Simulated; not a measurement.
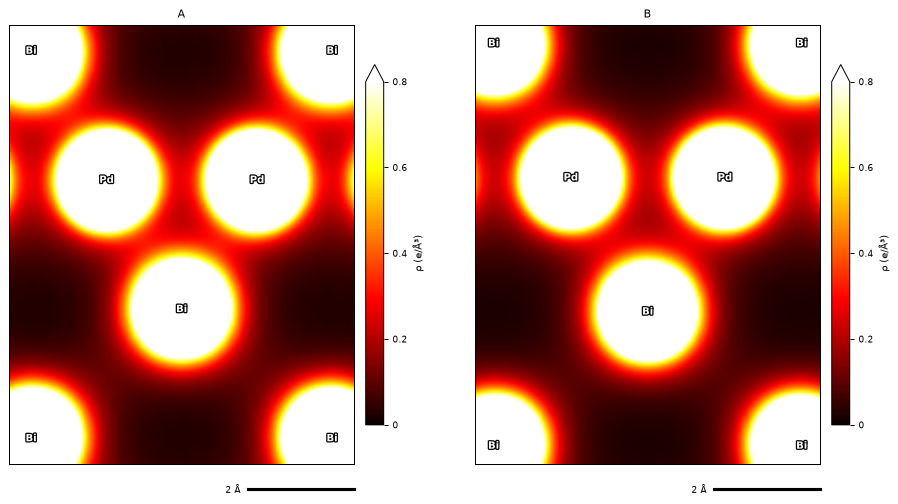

BiPd. The valence charge density (pseudo) of two cells that differ in size and shape, on the (110) plane of each (indices in the axes of the calculation cell), at one length scale and on one colour scale: B has 24.3 Å³ an atom and A 22.0.

Space group P6₃/mmc.

Level of theory: DFT PBEsol, scalar-relativistic, plane waves, PAW.

The density is the valence pseudo-density of a PAW calculation; it isn't the true density close to the nuclei.

The larger cell:

```
Bi Pd
1.0
     4.39189    0.00000    0.00000
    -2.19595    3.80349    0.00000
     0.00000    0.00000    5.82464
Bi Pd
2 2
Direct
  0.33333 0.66667 0.25000
  0.66667 0.33333 0.75000
  0.00000 0.00000 0.00000
  0.00000 0.00000 0.50000
```

The smaller cell: a = 4.230 Å, b = 4.230 Å, c = 5.690 Å, α = 90.00°, β = 90.00°, γ = 120.00°.

### What changes from the larger cell to the smaller?

From the larger cell to the smaller, Pd–Pd goes from 2.91 to 2.85 Å, and the density at its midpoint from 0.24 to 0.27 e/Å³; Bi–Pd goes from 2.92 to 2.83 Å, and the density at its midpoint from 0.27 to 0.32 e/Å³; the pressure goes from −8 to 0.3 GPa.

Wall times with 4 atoms in the input: PBEsol single point, 42 s; PBEsol fixed-volume relaxation, 88 s. They ran on one thread of Intel Xeon at 2.5 GHz (Skylake/Cascade Lake). Each time covers all that its run computed. The hosts were shared, and the program was a development build.
